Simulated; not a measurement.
## Single-point calculation, with input and output: WS2 (part 3 of 3)

The same run, continued: WS2 (P6₃/mmc, 6 atoms in the cell); DFT PBE+U, scalar-relativistic, plane waves, PAW, Ueff = 4 eV on W atom 1 d; Ueff = 4 eV on W atom 2 d, spin-polarised; cutoff 420 eV, 7×7×2 k-mesh, Gaussian smearing of 0.05 eV, collinear spins. The structure derives from an entry of the Crystallography Open Database. It belongs to a series of runs on one base structure; here: random orbitals: harmonics, high filling.

Geometry of the input (Å; fractional positions):
```
3.1800  0.0000  0.0000
-1.5900  2.7540  0.0000
0.0000  0.0000  12.5000
W  0.3333  0.6667  0.2500
W  0.6667  0.3333  0.7500
S  0.3333  0.6667  0.6200
S  0.6667  0.3333  0.1200
S  0.3333  0.6667  0.8800
S  0.6667  0.3333  0.3800
```

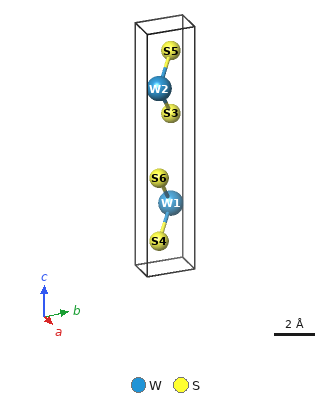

*The input geometry (ball-and-stick view of the cell of the calculation, seen slightly off an axis; atoms are numbered from 1 in the order of the input).*

The program's output, continued:
```
--- Specified on-site occupations, and those of the state reported ---
  electrons in the specified blocks: 4.2000 specified, 9.7701 found
  site 0 (l=d) ↓: largest change of an orbital's occupation 0.5543; electrons 0.1000 specified, 2.4425 found; spectral distance 1.0546
  site 1 (l=d) ↓: largest change of an orbital's occupation 0.5543; electrons 2.0000 specified, 2.4425 found; spectral distance 0.9714
  site 0 (l=d) ↑: largest change of an orbital's occupation 0.5543; electrons 2.0000 specified, 2.4425 found; spectral distance 0.9714
  site 1 (l=d) ↑: largest change of an orbital's occupation 0.5543; electrons 0.1000 specified, 2.4425 found; spectral distance 1.0546
--- Forces (eV/Å), atoms counted from 1 ---
  atom   1  W     -0.00000000    -0.00000205     0.00000000
  atom   2  W     -0.00000000    -0.00000344     0.00000000
  atom   3  S      0.00000000     0.00000174     1.03958339
  atom   4  S     -0.00000000    -0.00000025     1.03958337
  atom   5  S      0.00000000     0.00000174    -1.03958339
  atom   6  S     -0.00000000    -0.00000025    -1.03958337
  max |Σ_I F_I| component: 2.51e-6 eV/Å
--- Stress (GPa, compression-positive) ---
       -1.569400      -0.000000       0.000000
       -0.000000      -1.569410       0.000000
        0.000000       0.000000      -6.846233
  P = ⅓ Tr σ = -3.3283 GPa (-33.283 kbar)
--- Band table (eV; the first three rows and the last of 64) ---
  k-point 0 ↑: bands = ["-63.4202", "-63.4201", "-27.6527", "-27.6526", "-27.5148", "-27.5148", "-27.5148", "-27.5148", "-4.0446", "-3.7917", "-2.7134", "-2.2682", "3.7595", "4.7793", "7.4014", "8.0680", "8.0681", "8.0839", "8.0839", "9.3713", "9.3713", "9.4328", "9.4328", "9.7160", "9.7481", "10.9188", "13.3984", "13.3984", "13.5827", "13.5827", "13.6198", "13.6198", "13.6357", "13.6357"]
  k-point 1 ↑: bands = ["-63.4202", "-63.4202", "-27.6527", "-27.6526", "-27.5148", "-27.5148", "-27.5148", "-27.5148", "-3.9351", "-3.9351", "-2.4774", "-2.4774", "4.1992", "4.1992", "8.0758", "8.0758", "8.0758", "8.0758", "8.3126", "8.3126", "9.4019", "9.4019", "9.4019", "9.4019", "10.6521", "10.6521", "13.4769", "13.4769", "13.4769", "13.4769", "13.6410", "13.6410", "13.6410", "13.6410"]
  k-point 2 ↑: bands = ["-63.4168", "-63.4167", "-27.6415", "-27.6415", "-27.5771", "-27.5771", "-27.5294", "-27.5294", "-3.7224", "-3.4713", "-2.5463", "-2.1377", "4.1670", "5.1839", "7.0861", "7.2547", "7.3025", "8.3112", "8.3687", "8.4040", "8.8960", "8.9712", "9.1608", "9.7729", "9.8343", "10.3826", "12.7770", "13.1393", "13.2355", "13.3676", "13.4686", "13.6935", "14.0767", "14.1863"]
  k-point 31 ↓: bands = ["-63.4050", "-63.4050", "-27.7727", "-27.7726", "-27.6087", "-27.6087", "-27.6014", "-27.6013", "-2.1891", "-2.1891", "-1.6907", "-1.6907", "5.0347", "5.0347", "5.9091", "5.9091", "6.4083", "6.4083", "7.3984", "7.3984", "8.2058", "8.2058", "8.8146", "8.8146", "9.8127", "9.8127", "12.7298", "12.7298", "13.5970", "13.5970", "14.2456", "14.2456", "15.3295", "15.3295"]
Occupation matrices written to [file]
--- Löwdin populations: 6 sites ---
  site symbol       q [e]    m [muB]
     0      W     13.4956    -0.0000
     1      W     13.4956     0.0000
     2      S      6.1387    -0.0000
     3      S      6.1387     0.0000
     4      S      6.1387    -0.0000
     5      S      6.1387     0.0000
  spilling = 0.008732 (of n_electrons = 52.000000)
--- Occupation matrices: 2 shells (run DFT+U table (all-electron-ortho-atomic); ε = 9.37e-4) ---
  W0 d_5D: site group D3h (-6m2)
  W0 d_5D up     Tr n = 2.4425  λ = 0.430 0.430 0.504 0.504 0.574  [2× xz 0.50 E''(1.00) | 2× x2-y2 0.50 E'(1.00) | z2 1.00 A1'(1.00)]
  W0 d_5D dn     Tr n = 2.4425  λ = 0.430 0.430 0.504 0.504 0.574  [2× xz 0.50 E''(1.00) | 2× x2-y2 0.50 E'(1.00) | z2 1.00 A1'(1.00)]
  specified occupation → W0 d_5D up: matrix, ‖Δ‖_F = 1.1038, Tr Δ = -0.4425, displaced = 1.2272, d_λ = 0.9714; orbital distance = 1.5811
  specified occupation → W0 d_5D dn: matrix, ‖Δ‖_F = 1.0546, Tr Δ = -2.3425, displaced = 1.1713, d_λ = 1.0546; orbital distance = 0.0000
  W1 d_5D: site group D3h (-6m2)
  W1 d_5D up     Tr n = 2.4425  λ = 0.430 0.430 0.504 0.504 0.574  [2× xz 0.50 E''(1.00) | 2× x2-y2 0.50 E'(1.00) | z2 1.00 A1'(1.00)]
  W1 d_5D dn     Tr n = 2.4425  λ = 0.430 0.430 0.504 0.504 0.574  [2× xz 0.50 E''(1.00) | 2× x2-y2 0.50 E'(1.00) | z2 1.00 A1'(1.00)]
  specified occupation → W1 d_5D up: matrix, ‖Δ‖_F = 1.0546, Tr Δ = -2.3425, displaced = 1.1713, d_λ = 1.0546; orbital distance = 0.0000
  specified occupation → W1 d_5D dn: matrix, ‖Δ‖_F = 1.1038, Tr Δ = -0.4425, displaced = 1.2272, d_λ = 0.9714; orbital distance = 1.5811
  Tr n, λ and their labels are of the run-group-symmetrised matrices; stabiliser: 48 of 48 elements of G0×{1,Θ} (closed), max defect 1.5e-5 at τ = 2.0e-4
```

Key numbers:

```csv
quantity,value
outcome,converged
space group (tolerance 0.01 Å),P6₃/mmc (194)
electrons treated,52
free energy,−24372.7747 eV
Fermi energy,11.525 eV
gap on the k-point mesh,1.22 eV
net moment of the cell,0.00 μB
integrated absolute moment,0.00 μB
pressure,−3.33 GPa
largest force (length of the vector),1.040 eV/Å
hardware,"4 threads of Arm Neoverse V1, 24 GiB of memory available, shared host"
wall time,35 s (CPU time 2.3 min)
peak memory,0.55 GiB
```

Remarks:

Warnings of the run: starting moments were lost or changed; the typed occupations were not kept; the occupation matrices lower the symmetry. Spin–orbit coupling is left out, which matters for W.
